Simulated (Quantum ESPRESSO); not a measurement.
**Electronic-structure run of Rh (part 2 of 3)**

Rh (Fm-3m, 1 atom in the cell); Kohn-Sham DFT of a periodic cell, PBEsol, spin-orbit coupling, PseudoDojo 0.4 FR PBEsol standard, no spin polarisation (Quantum ESPRESSO 7.5); cutoff 1197.3 eV, 12×12×12 k-mesh, fermi-dirac of 0.05 eV. The structure derives from an entry of the Crystallography Open Database.

Geometry of the input (Å; fractional positions):
```
0.0000  1.8979  1.8979
1.8979  0.0000  1.8979
1.8979  1.8979  0.0000
Rh 0.0000  0.0000  0.0000
```

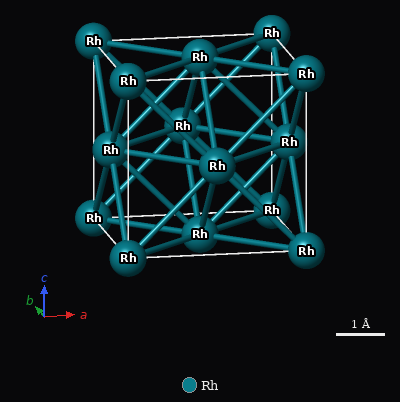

Fig. 1: The input geometry (ball-and-stick view of the cell 4 times as large as that of the calculation, set on its symmetry axes, seen slightly off an axis). An atom can appear more than once, as a periodic image.

**The program's output, continued**
```
     total energy              =    -234.41751691 Ry
     estimated scf accuracy    <          8.8E-09 Ry

     iteration #  8     ecut=    88.00 Ry     beta= 0.50
     Davidson diagonalization with overlap
     ethr =  5.20E-11,  avg # of iterations =  2.0

     total energy              =    -234.41751691 Ry
     estimated scf accuracy    <          4.2E-10 Ry

     iteration #  9     ecut=    88.00 Ry     beta= 0.50
     Davidson diagonalization with overlap
     ethr =  2.45E-12,  avg # of iterations =  1.5

     End of self-consistent calculation

          k = 0.0000 0.0000 0.0000 (  1243 PWs)   bands (ev):

   -56.1299 -56.1299 -26.3750 -26.3750 -22.3714 -22.3714 -22.3714 -22.3714
    14.5980  14.5980  19.4607  19.4607  19.4607  19.4607  19.7150  19.7150
    21.7124  21.7124  21.7124  21.7124  38.7833  38.7833  44.0954  44.0954
    44.2747  44.2747  44.2747  44.2747  49.8427  49.8427

          k = 0.0589 0.0589-0.0589 (  1279 PWs)   bands (ev):

   -56.1221 -56.1221 -26.3936 -26.3936 -22.4117 -22.4117 -22.3790 -22.3790
    14.8758  14.8758  19.3903  19.3903  19.5546  19.5546  19.7849  19.7849
    21.6399  21.6399  21.6703  21.6703  39.1755  39.1755  42.8097  42.8097
    44.5610  44.5610  44.6709  44.6709  51.1195  51.1195

          k = 0.1179 0.1179-0.1179 (  1291 PWs)   bands (ev):

   -56.1009 -56.1009 -26.4449 -26.4449 -22.5197 -22.5197 -22.3997 -22.3997
    15.6151  15.6151  19.1999  19.1999  19.7345  19.7345  20.0179  20.0179
    21.5446  21.5446  21.6643  21.6643  39.9589  39.9589  40.4674  40.4674
    45.6662  45.6662  45.7646  45.7646  49.8106  49.8106

          k = 0.1768 0.1768-0.1768 (  1293 PWs)   bands (ev):

   -56.0718 -56.0718 -26.5168 -26.5168 -22.6625 -22.6625 -22.4279 -22.4279
    16.3991  16.3991  19.4007  19.4007  19.7565  19.7565  20.0869  20.0869
    21.7757  21.7757  21.9616  21.9616  37.8080  37.8080  40.3337  40.3337
    47.0128  47.0128  47.1641  47.1641  48.8029  48.8029

          k = 0.2357 0.2357-0.2357 (  1284 PWs)   bands (ev):

   -56.0426 -56.0426 -26.5908 -26.5908 -22.8000 -22.8000 -22.4558 -22.4558
    16.6256  16.6256  19.5881  19.5881  19.8990  19.8990  20.6128  20.6128
    22.3776  22.3776  22.5564  22.5564  35.1192  35.1192  39.4632  39.4632
    46.0760  46.0760  46.4555  46.4555  49.5076  49.5076

          k = 0.2946 0.2946-0.2946 (  1287 PWs)   bands (ev):

   -56.0211 -56.0211 -26.6464 -26.6464 -22.8974 -22.8974 -22.4762 -22.4762
    16.5267  16.5267  19.4099  19.4099  19.7001  19.7001  22.3512  22.3512
    22.9652  22.9652  23.1283  23.1283  32.5725  32.5725  38.5824  38.5824
    44.4521  44.4521  44.8419  44.8419  50.7586  50.7599

          k =-0.3536-0.3536 0.3536 (  1260 PWs)   bands (ev):

   -56.0132 -56.0132 -26.6670 -26.6670 -22.9323 -22.9323 -22.4836 -22.4836
    16.4639  16.4639  19.3392  19.3392  19.6225  19.6225  23.1916  23.1916
    23.3206  23.3206  23.3637  23.3637  31.3430  31.3430  38.2626  38.2626
    43.8394  43.8394  44.2316  44.2316  51.2645  51.2646

          k = 0.1179 0.0000-0.0000 (  1287 PWs)   bands (ev):

   -56.1196 -56.1196 -26.3996 -26.3996 -22.4150 -22.4150 -22.3918 -22.3918
    14.9688  14.9688  19.2753  19.2753  19.6471  19.6471  19.8509  19.8509
    21.4555  21.4555  21.8051  21.8051  39.3219  39.3219  43.1788  43.1788
    44.1546  44.1546  44.3148  44.3148  52.0301  52.0302

          k = 0.1768 0.0589-0.0589 (  1297 PWs)   bands (ev):

   -56.1028 -56.1028 -26.4397 -26.4397 -22.4971 -22.4971 -22.4114 -22.4114
    15.5635  15.5635  19.0246  19.0246  19.8516  19.8516  20.0941  20.0941
    21.2457  21.2457  21.8889  21.8889  40.0719  40.0719  41.3520  41.3520
    44.4578  44.4578  45.1025  45.1025  50.7005  50.7005

          k = 0.2357 0.1179-0.1179 (  1303 PWs)   bands (ev):

   -56.0764 -56.0764 -26.5043 -26.5043 -22.6267 -22.6267 -22.4387 -22.4387
    16.3980  16.3980  18.9271  18.9271  19.8819  19.8819  20.2272  20.2272
    21.4715  21.4715  22.1383  22.1383  38.8474  38.8474  40.6995  40.6995
    44.8623  44.8623  46.1083  46.1083  49.3051  49.3051

          k = 0.2946 0.1768-0.1768 (  1294 PWs)   bands (ev):

   -56.0472 -56.0472 -26.5770 -26.5770 -22.7639 -22.7639 -22.4690 -22.4690
    16.8206  16.8206  19.5594  19.5594  19.6632  19.6632  20.0864  20.0864
    22.3490  22.3490  22.6672  22.6672  36.1604  36.1604  40.0710  40.0710
    44.5555  44.5555  46.2064  46.2064  49.7087  49.7095

          k = 0.3536 0.2357-0.2357 (  1290 PWs)   bands (ev):

   -56.0231 -56.0231 -26.6381 -26.6381 -22.8728 -22.8728 -22.4941 -22.4941
    16.7617  16.7617  19.3744  19.3744  19.8627  19.8627  20.8302  20.8302
    23.1211  23.1211  23.6903  23.6903  33.3930  33.3930  39.1205  39.1205
    43.7268  43.7268  44.7998  44.7998  50.4756  50.4758

          k =-0.2946-0.4125 0.4125 (  1279 PWs)   bands (ev):

   -56.0106 -56.0106 -26.6701 -26.6701 -22.9276 -22.9276 -22.5070 -22.5070
    16.6708  16.6708  19.2519  19.2519  19.7234  19.7234  21.6903  21.6903
    23.2922  23.2922  24.8914  24.8914  31.4470  31.4470  38.6219  38.6219
    43.2824  43.2824  43.6947  43.6947  51.2306  51.2312

          k =-0.2357-0.3536 0.3536 (  1286 PWs)   bands (ev):

   -56.0133 -56.0133 -26.6633 -26.6633 -22.9162 -22.9162 -22.5042 -22.5042
    16.7011  16.7011  19.2986  19.2986  19.7278  19.7278  21.6197  21.6197
    22.9743  22.9743  24.7347  24.7347  31.9278  31.9278  38.7075  38.7075
    42.9768  42.9768  44.4587  44.4587  50.7789  50.7789

          k =-0.1768-0.2946 0.2946 (  1290 PWs)   bands (ev):

   -56.0302 -56.0302 -26.6199 -26.6199 -22.8414 -22.8414 -22.4862 -22.4862
    16.8252  16.8252  19.4797  19.4797  19.8854  19.8854  20.5769  20.5769
    22.3036  22.3036  23.7203  23.7203  34.3170  34.3170  39.3467  39.3467
    43.5627  43.5627  46.3691  46.3691  48.8937  48.8937

          k =-0.1179-0.2357 0.2357 (  1295 PWs)   bands (ev):

   -56.0569 -56.0569 -26.5527 -26.5527 -22.7203 -22.7203 -22.4575 -22.4575
    16.7835  16.7835  19.3061  19.3061  19.7883  19.7883  20.1267  20.1267
    21.5769  21.5769  22.7849  22.7849  37.0871  37.0871  40.2592  40.2592
    44.7108  44.7108  46.8718  46.8718  48.6168  48.6168

          k =-0.0589-0.1768 0.1768 (  1300 PWs)   bands (ev):

   -56.0861 -56.0861 -26.4807 -26.4807 -22.5833 -22.5833 -22.4251 -22.4251
    16.1342  16.1342  18.9775  18.9775  19.8722  19.8722  20.1886  20.1886
    21.2217  21.2217  22.1051  22.1051  39.5843  39.5843  40.5028  40.5028
    44.5919  44.5919  47.2894  47.2894  47.6026  47.6026

          k =-0.0000-0.1179 0.1179 (  1287 PWs)   bands (ev):

   -56.1099 -56.1099 -26.4229 -26.4229 -22.4692 -22.4692 -22.3964 -22.3964
    15.3153  15.3153  19.1944  19.1944  19.7157  19.7157  19.9606  19.9606
    21.3953  21.3953  21.7953  21.7953  39.7432  39.7432  41.6720  41.6720
    44.2221  44.2221  45.6905  45.6905  50.3272  50.3273

          k = 0.2357 0.0000-0.0000 (  1303 PWs)   bands (ev):

   -56.0913 -56.0913 -26.4667 -26.4667 -22.5314 -22.5314 -22.4470 -22.4470
    15.9582  15.9582  18.6731  18.6731  20.1675  20.1675  20.4029  20.4029
    20.9053  20.9053  22.0677  22.0677  40.7503  40.7503  41.9387  41.9387
    43.4757  43.4757  43.7950  43.7950  51.2902  51.2902

          k = 0.2946 0.0589-0.0589 (  1298 PWs)   bands (ev):

   -56.0693 -56.0693 -26.5192 -26.5192 -22.6291 -22.6291 -22.4794 -22.4794
    16.6503  16.6503  18.3632  18.3632  20.1244  20.1244  20.6553  20.6553
    21.2780  21.2780  22.3067  22.3067  40.1599  40.1599  41.4717  41.4717
    42.9984  42.9984  43.8503  43.8503  50.3293  50.3293

          k = 0.3536 0.1179-0.1179 (  1296 PWs)   bands (ev):

   -56.0428 -56.0428 -26.5836 -26.5836 -22.7486 -22.7486 -22.5138 -22.5138
    17.1770  17.1770  18.4635  18.4635  19.7136  19.7136  20.6567  20.6567
    22.4998  22.4998  22.7989  22.7989  37.4506  37.4506  40.9017  40.9017
    42.4205  42.4205  44.3083  44.3083  50.5247  50.5247

          k = 0.4125 0.1768-0.1768 (  1280 PWs)   bands (ev):

   -56.0187 -56.0187 -26.6427 -26.6427 -22.8529 -22.8529 -22.5458 -22.5458
    17.1842  17.1842  18.9208  18.9208  19.6735  19.6735  20.4772  20.4772
    23.2135  23.2135  24.3069  24.3069  34.4393  34.4393  39.8500  39.8500
    41.9675  41.9675  43.7823  43.7823  51.0445  51.0446

          k =-0.2357-0.4714 0.4714 (  1286 PWs)   bands (ev):

   -56.0037 -56.0037 -26.6799 -26.6799 -22.9164 -22.9164 -22.5666 -22.5666
    17.1367  17.1367  18.8600  18.8600  20.1885  20.1885  20.4100  20.4100
    23.3348  23.3348  26.2203  26.2203  31.8446  31.8446  39.1035  39.1035
    42.0918  42.0918  42.5822  42.5822  51.3535  51.3536

          k =-0.1768-0.4125 0.4125 (  1279 PWs)   bands (ev):

   -56.0017 -56.0017 -26.6847 -26.6847 -22.9250 -22.9250 -22.5692 -22.5692
    17.2039  17.2039  18.8726  18.8726  20.1590  20.1590  20.5912  20.5912
    22.9612  22.9612  26.7948  26.7948  31.4350  31.4350  38.7607  38.7607
    41.6198  41.6198  43.2909  43.2909  50.9643  50.9643

          k =-0.1179-0.3536 0.3536 (  1287 PWs)   bands (ev):

   -56.0134 -56.0134 -26.6560 -26.6560 -22.8780 -22.8780 -22.5514 -22.5514
    17.3815  17.3815  19.0682  19.0682  20.0244  20.0244  20.2526  20.2526
    22.2260  22.2260  25.5394  25.5394  33.7192  33.7192  38.8274  38.8274
    41.6495  41.6495  45.2750  45.2750  48.7136  48.7136

          k =-0.0589-0.2946 0.2946 (  1291 PWs)   bands (ev):

   -56.0356 -56.0356 -26.6022 -26.6022 -22.7880 -22.7880 -22.5159 -22.5159
    17.5155  17.5155  18.9413  18.9413  19.5416  19.5416  20.4456  20.4456
    21.3862  21.3862  24.1690  24.1690  36.5535  36.5535  39.2856  39.2856
    42.6773  42.6773  46.2419  46.2419  47.6103  47.6103

          k = 0.0000-0.2357 0.2357 (  1293 PWs)   bands (ev):

   -56.0621 -56.0621 -26.5380 -26.5380 -22.6798 -22.6798 -22.4700 -22.4700
    16.9868  16.9868  18.6809  18.6809  19.8245  19.8245  20.5709  20.5709
    20.8708  20.8708  22.9762  22.9762  38.6748  38.6748  40.1551  40.1551
    44.4019  44.4019  44.7615  44.7615  48.4947  48.4947

          k = 0.3536 0.0000 0.0000 (  1299 PWs)   bands (ev):

   -56.0526 -56.0526 -26.5579 -26.5579 -22.6849 -22.6849 -22.5220 -22.5220
    16.9442  16.9442  17.9230  17.9230  20.6368  20.6368  21.1906  21.1906
    21.2859  21.2859  22.4481  22.4481  41.0516  41.0516  41.3637  41.3637
    41.7620  41.7620  42.6121  42.6121  48.4247  48.4247

          k = 0.4125 0.0589-0.0589 (  1290 PWs)   bands (ev):

   -56.0306 -56.0306 -26.6100 -26.6100 -22.7729 -22.7729 -22.5609 -22.5609
    17.1782  17.1782  17.6745  17.6745  20.5336  20.5336  21.4849  21.4849
    22.4861  22.4861  22.8377  22.8377  38.7447  38.7447  40.4005  40.4005
    40.8011  40.8011  43.7661  43.7661  47.7391  47.7391

          k = 0.4714 0.1179-0.1179 (  1284 PWs)   bands (ev):

   -56.0092 -56.0092 -26.6609 -26.6609 -22.8559 -22.8559 -22.6006 -22.6006
    17.2051  17.2051  17.8563  17.8563  20.2537  20.2537  21.3711  21.3711
    23.2689  23.2689  24.5731  24.5731  35.6643  35.6643  39.4015  39.4015
    39.9630  39.9630  43.8835  43.8835  49.4739  49.4739

          k =-0.1768-0.5303 0.5303 (  1281 PWs)   bands (ev):

   -55.9941 -55.9941 -26.6963 -26.6963 -22.9105 -22.9105 -22.6328 -22.6328
    17.2542  17.2542  18.2097  18.2097  20.0655  20.0655  21.1486  21.1486
    23.3984  23.3984  26.9955  26.9955  32.7025  32.7025  38.1955  38.1955
    40.1934  40.1934  43.1393  43.1393  52.0103  52.0103

          k =-0.1179-0.4714 0.4714 (  1276 PWs)   bands (ev):

   -55.9895 -55.9895 -26.7070 -26.7070 -22.9265 -22.9265 -22.6446 -22.6446
    17.4891  17.4891  18.4843  18.4843  19.8983  19.8983  20.9563  20.9563
    23.0193  23.0193  28.7891  28.7891  31.1243  31.1243  37.1304  37.1304
    41.4033  41.4033  42.3767  42.3767  51.7892  51.7892

          k =-0.0589-0.4125 0.4125 (  1287 PWs)   bands (ev):

   -55.9966 -55.9966 -26.6907 -26.6907 -22.9046 -22.9046 -22.6269 -22.6269
    17.8813  17.8813  18.7179  18.7179  19.4748  19.4748  20.8450  20.8450
    22.3023  22.3023  27.4384  27.4384  33.4150  33.4150  36.4561  36.4561
    41.9854  41.9854  43.4053  43.4053  49.5672  49.5672

          k = 0.0000-0.3536 0.3536 (  1304 PWs)   bands (ev):

   -56.0135 -56.0135 -26.6524 -26.6524 -22.8539 -22.8539 -22.5799 -22.5799
    18.1922  18.1922  18.7141  18.7141  19.1584  19.1584  20.7672  20.7672
    21.5928  21.5928  25.7608  25.7608  36.0124  36.0124  36.7896  36.7896
    42.0641  42.0641  45.7104  45.7104  47.3605  47.3605

          k = 0.4714 0.0000-0.0000 (  1283 PWs)   bands (ev):

   -56.0138 -56.0138 -26.6488 -26.6488 -22.8323 -22.8323 -22.5964 -22.5964
    16.9191  16.9191  17.2520  17.2520  22.0225  22.0225  22.3431  22.3431
    22.3591  22.3591  22.8692  22.8692  38.6072  38.6072  39.1484  39.1484
    39.5332  39.5332  44.3541  44.3541  45.8145  45.8145

          k = 0.5303 0.0589-0.0589 (  1283 PWs)   bands (ev):

   -55.9970 -55.9970 -26.6880 -26.6880 -22.8923 -22.8923 -22.6320 -22.6320
    16.8134  16.8134  17.1169  17.1169  21.7763  21.7763  22.3877  22.3877
    23.2715  23.2715  24.4734  24.4734  36.6954  36.6954  37.9559  37.9559
    38.2367  38.2367  44.8680  44.8680  46.5914  46.5914

          k =-0.1179-0.5893 0.5893 (  1278 PWs)   bands (ev):

   -55.9845 -55.9845 -26.7161 -26.7161 -22.9277 -22.9277 -22.6694 -22.6694
    16.8696  16.8696  17.3575  17.3575  21.2045  21.2045  22.1543  22.1543
    23.4776  23.4776  27.0534  27.0534  33.9676  33.9676  36.6713  36.6713
    38.1852  38.1852  44.4950  44.4950  49.1543  49.1543

          k =-0.0589-0.5303 0.5303 (  1282 PWs)   bands (ev):

   -55.9799 -55.9799 -26.7258 -26.7258 -22.9340 -22.9340 -22.6933 -22.6933
    17.1187  17.1187  17.8766  17.8766  20.4953  20.4953  21.8484  21.8484
    23.1675  23.1675  29.8169  29.8169  31.5188  31.5188  35.4160  35.4160
    39.3154  39.3154  43.7448  43.7448  52.1344  52.1344

          k =-0.0000-0.4714 0.4714 (  1292 PWs)   bands (ev):

   -55.9844 -55.9844 -26.7161 -26.7161 -22.9226 -22.9226 -22.6814 -22.6814
    17.5495  17.5495  18.4866  18.4866  19.7026  19.7026  21.4375  21.4375
    22.6388  22.6388  29.3217  29.3217  32.5924  32.5924  34.7314  34.7314
    41.2181  41.2181  42.8680  42.8680  51.4662  51.9159

          k = 0.5893 0.0000-0.0000 (  1278 PWs)   bands (ev):

   -55.9854 -55.9854 -26.7150 -26.7150 -22.9367 -22.9367 -22.6505 -22.6505
    16.4725  16.4725  16.8013  16.8013  23.0701  23.0701  23.1468  23.1468
    23.4391  23.4391  24.5456  24.5456  36.3930  36.3930  36.7902  36.7902
    37.0625  37.0625  45.5014  45.5014  45.5380  45.5380

          k =-0.0589-0.6482 0.6482 (  1286 PWs)   bands (ev):

   -55.9775 -55.9775 -26.7327 -26.7327 -22.9593 -22.9593 -22.6731 -22.6731
    16.4515  16.4515  16.8123  16.8123  22.7029  22.7029  22.9970  22.9970
    23.6019  23.6019  26.4683  26.4683  35.0726  35.0726  35.6848  35.6848
    36.6564  36.6564  45.5075  45.5075  46.7316  46.7316

          k = 0.0000-0.5893 0.5893 (  1276 PWs)   bands (ev):
```

The PBEsol band structure with spin-orbit coupling behind this took 33 s of wall time on 2 MPI ranks of AMD EPYC 9R45 (Zen 5). The host was shared with other jobs.
